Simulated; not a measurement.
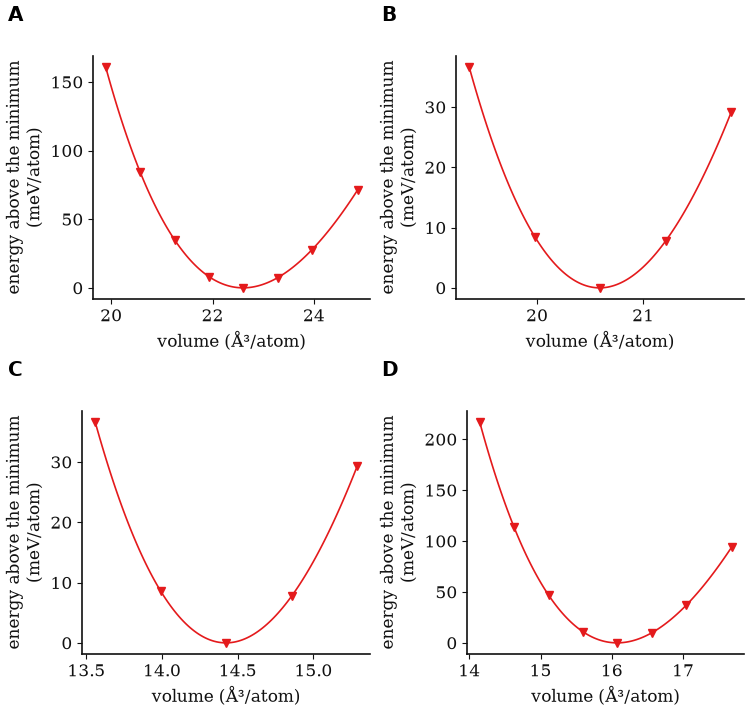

Each panel shows the energy above the minimum against volume for one of these solids: AlPt, P2_13 (No. 198); BiPt, P6_3/mmc (No. 194); SbPt, P6_3/mmc (No. 194); SnPt₃, Pm-3m (No. 221).

Method: third-order Birch-Murnaghan fit to density functional energies at scaled volumes of the given relaxed cell, shape and atoms relaxed at each volume; energies count from the fitted minimum; plane waves with PAW datasets, Γ-centred k mesh. Level: PBEsol, no spin polarisation.

Question: Match the panels to the solids.

Answer: A is BiPt (energy above the minimum from 0.0 meV/atom to 160.7 meV/atom, V0 22.6 Å³/atom, B0 123 GPa); B is SbPt (energy above the minimum from 0.0 meV/atom to 36.6 meV/atom, V0 20.59 Å³/atom, B0 141 GPa); C is AlPt (energy above the minimum from 0.0 meV/atom to 36.6 meV/atom, V0 14.42 Å³/atom, B0 202 GPa); D is SnPt₃ (energy above the minimum from 0.0 meV/atom to 216.6 meV/atom, V0 16.07 Å³/atom, B0 229 GPa).

Timing: 26 of the runs behind this (inputs of 4 to 8 atoms) took 12 s to 2.1 min of wall time each (median 62 s), on 1 to 2 threads of various Arm Neoverse and Intel Xeon processors. The hosts were shared, and the program was a development build.
